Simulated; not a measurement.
Al₃Cu₂: several calculations on one system

## 1. Vibrations

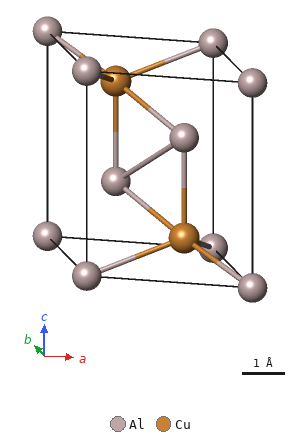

Lattice vibrations of a crystal of Al3Cu2, space group P-3m1 (No. 164), at the zone centre. Style: ball-and-stick. Shown: the cell of the calculation, slightly off an axis.

Computed with DFT PBE, scalar-relativistic, plane waves, PAW.

Input
```yaml
crystal:
  lattice:
    - [4.1449225314, 0.0, 0.0]
    - [-2.0724612657, 3.5896082089, 0.0]
    - [0.0, 0.0, 5.0473471682]
  atoms:
    - { symbol: Al, position: [0.0, 0.0, 0.0] }
    - { symbol: Al, position: [0.3333333333, 0.6666666667, 0.3514668253] }
    - { symbol: Al, position: [0.6666666667, 0.3333333333, 0.6485331747] }
    - { symbol: Cu, position: [0.3333333333, 0.6666666667, 0.8407320805] }
    - { symbol: Cu, position: [0.6666666667, 0.3333333333, 0.1592679195] }
basis:
  ecutwfc: 420
kpoints:
  mp_grid: { grid: [12, 12, 8] }
hamiltonian:
  xc: pbe
scf:
  occupations: { method: fermi_dirac, width: 0.15 }
output:
  eigenvalues: true
phonons:
  method: dfpt
  eigenvectors: true
```

Command:
```bash
dft run input.yaml --threads 2 --pin off --max-ram 7168MiB --backend cpu --events-out ev --progress --plain --runs-dir out
```

The frequencies depend somewhat on the k-mesh and the smearing.

### Give the spectrum at this point.

The calculation's cell holds 5 atoms, so there are 12 optical modes, in 8 levels. The optical modes span 2E_g + 2A₁g + 2A₂u + 2E_u. No level is unstable.

```csv
level,symmetry,frequency (cm⁻¹),activity
1,E_g,116,Raman-active
2,A₁g,146,Raman-active
3,A₂u,173,infrared-active
4,E_u,191,infrared-active
5,E_g,258,Raman-active
6,E_u,305,infrared-active
7,A₂u,308,infrared-active
8,A₁g,339,Raman-active
```

In this calculation the crystal has no gap, so free carriers would screen its infrared response.

The displacement patterns (one member of each degenerate set), 6 of the levels:

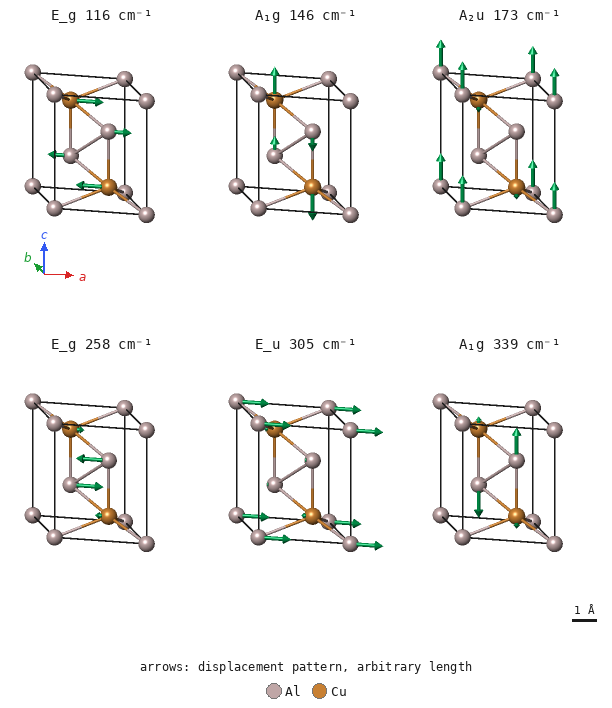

## 2. Vibrations

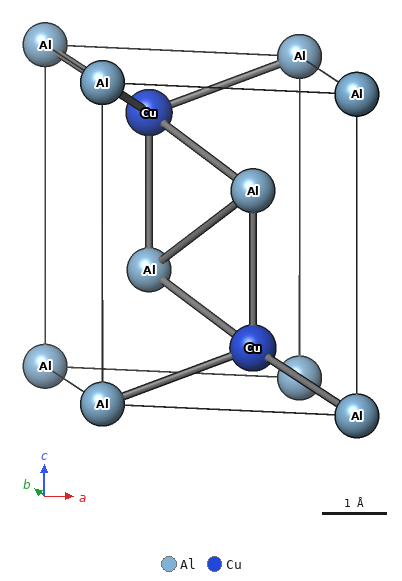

Phonons of crystalline Al₃Cu₂ at 1.02 times its rest volume, space group P-3m1 (No. 164), at the zone centre. Style: ball-and-stick. Shown: the cell of the calculation, slightly off an axis.

Level of theory: DFT PBE, scalar-relativistic, plane waves, PAW. (plane-wave cutoff 420 eV; k-point mesh 12 × 12 × 8; occupations fermi dirac; smearing width 0.15 eV; no spin polarisation)

The frequencies depend somewhat on the k-mesh and the smearing.

List the optical modes.

Answer. The calculation's cell holds 5 atoms, so there are 12 optical modes, in 8 levels. The optical modes span 2E_g + 2A₁g + 2A₂u + 2E_u. No level is unstable.

```json
{"level": "1", "symmetry": "E_g", "frequency (cm⁻¹)": "110", "activity": "Raman-active"}
{"level": "2", "symmetry": "A₁g", "frequency (cm⁻¹)": "139", "activity": "Raman-active"}
{"level": "3", "symmetry": "A₂u", "frequency (cm⁻¹)": "168", "activity": "infrared-active"}
{"level": "4", "symmetry": "E_u", "frequency (cm⁻¹)": "183", "activity": "infrared-active"}
{"level": "5", "symmetry": "E_g", "frequency (cm⁻¹)": "248", "activity": "Raman-active"}
{"level": "6", "symmetry": "E_u", "frequency (cm⁻¹)": "294", "activity": "infrared-active"}
{"level": "7", "symmetry": "A₂u", "frequency (cm⁻¹)": "296", "activity": "infrared-active"}
{"level": "8", "symmetry": "A₁g", "frequency (cm⁻¹)": "327", "activity": "Raman-active"}
```

In this calculation the crystal has no gap, so free carriers would screen its infrared response.

The displacement patterns (one member of each degenerate set), 6 of the levels:

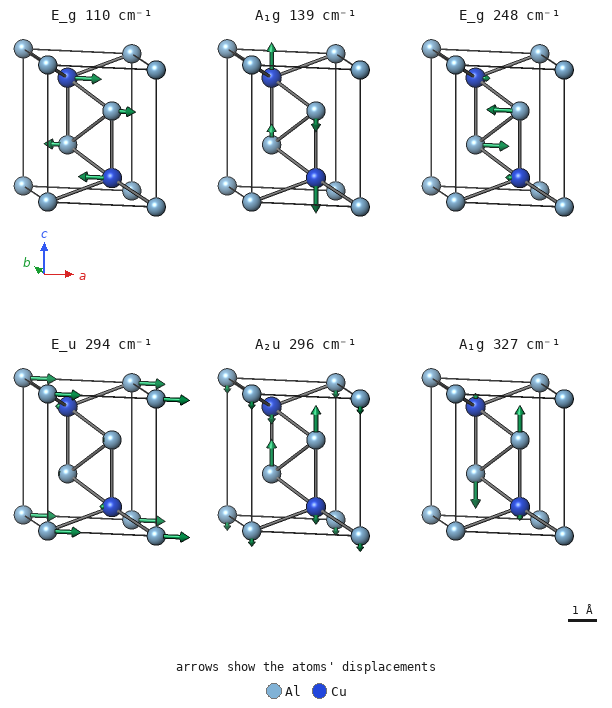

## 3. One mode

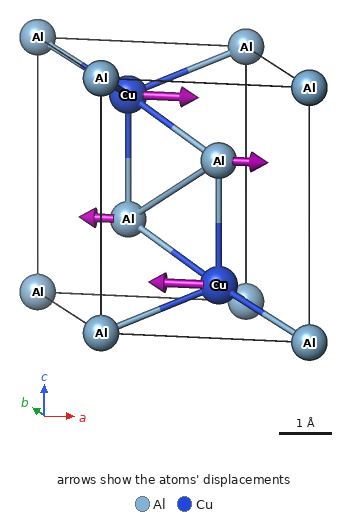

One vibrational mode of a crystal of Al3Cu2 at 0.98 times its rest volume at the zone centre. The purple arrows are the displacements of the atoms (eigenvector over the root of the mass), of arbitrary overall length and sign. A ball-and-stick model of the cell of the calculation, seen slightly off an axis.

Method: DFT PBE, scalar-relativistic, plane waves, PAW. (plane-wave cutoff 420 eV; k-point mesh 12 × 12 × 8; occupations fermi dirac; smearing width 0.15 eV; no spin polarisation)

The frequencies depend somewhat on the k-mesh and the smearing.

Give the symmetry, activity and frequency of this mode.

This is the E_g mode (doubly degenerate; one member of the set is drawn) at 123 cm⁻¹, the lowest optical level, Raman-active by symmetry. The Al (1a) atoms stay at rest; atoms of one kind move against one another, with no net shift of any sublattice; the kinetic energy is shared as Cu 85 %, Al 15 %.

## 4. Softest mode

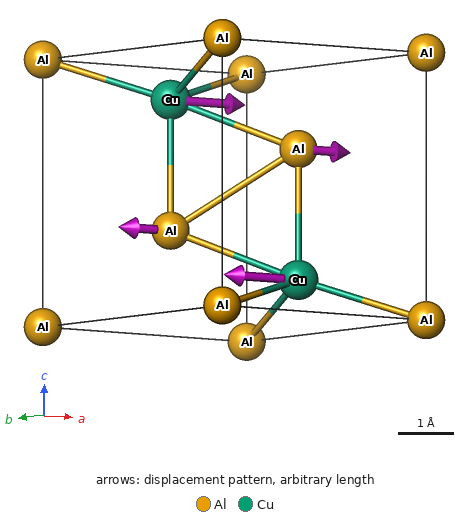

The lowest optical mode of solid Al₃Cu₂ relaxed at 2 GPa, space group P-3m1 (No. 164), at the zone centre. The purple arrows are the displacements of the atoms (eigenvector over the root of the mass), of arbitrary overall length and sign. A ball-and-stick model of the cell of the calculation, seen from a free direction.

These are results of DFT PBE, scalar-relativistic, plane waves, PAW, not measurements. Set-up: plane-wave cutoff 420 eV; k-point mesh 12 × 12 × 8; occupations fermi dirac; smearing width 0.15 eV; target pressure 2 GPa; no spin polarisation.

The frequencies depend somewhat on the k-mesh and the smearing.

Question: Is the structure stable against all modes at this point?

Answer: Yes: this softest mode has a real frequency, and so have all others here. That speaks for this wave vector alone: the rest of the zone isn't judged here. This is the E_g mode (doubly degenerate; one member of the set is drawn) at 15.2 meV, the lowest optical level, Raman-active by symmetry. The Al (1a) atoms stay at rest; atoms of one kind move against one another, with no net shift of any sublattice; the kinetic energy is shared as Cu 85 %, Al 15 %.

## 5. Softest mode

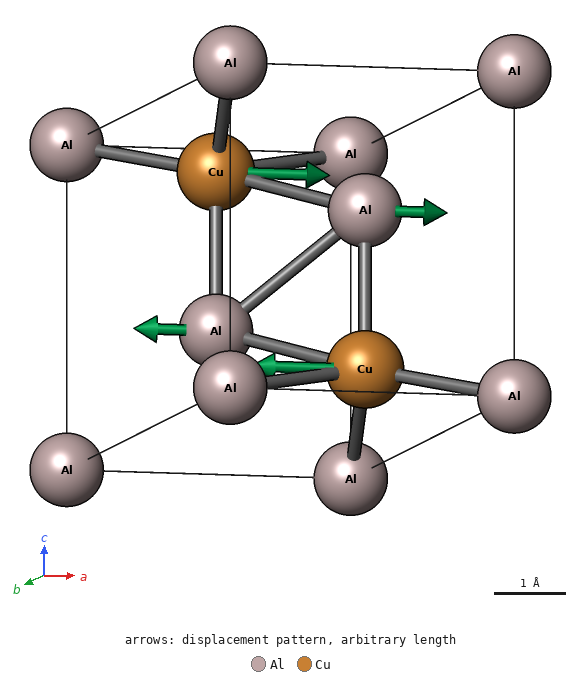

The lowest optical mode of crystalline Al$_{3}$Cu$_{2}$ relaxed at 6 GPa, space group P-3m1 (No. 164), at the zone centre. The green arrows are the displacements of the atoms (eigenvector over the root of the mass), of arbitrary overall length and sign. Style: ball-and-stick. Shown: the cell of the calculation, from a free direction.

Level of theory: DFT PBE, scalar-relativistic, plane waves, PAW. (plane-wave cutoff 420 eV; k-point mesh 12 × 12 × 8; occupations fermi dirac; smearing width 0.15 eV; target pressure 6 GPa; no spin polarisation)

The frequencies depend somewhat on the k-mesh and the smearing.

**Is the structure stable against all modes at this point?**

Yes: this softest mode has a real frequency, and so have all others here. That speaks for this wave vector alone: the rest of the zone isn't judged here. This is the E_g mode (doubly degenerate; one member of the set is drawn) at 4.01 THz, the lowest optical level, Raman-active by symmetry. The Al (1a) atoms stay at rest; atoms of one kind move against one another, with no net shift of any sublattice; the kinetic energy is shared as Cu 85 %, Al 15 %.

Cost: 5 timed runs behind this (PBE phonon) took 4.9 to 5.1 min of wall time each (median 5 min), on 2 threads of Arm Neoverse V1. The hosts were shared, and the program was a development build.
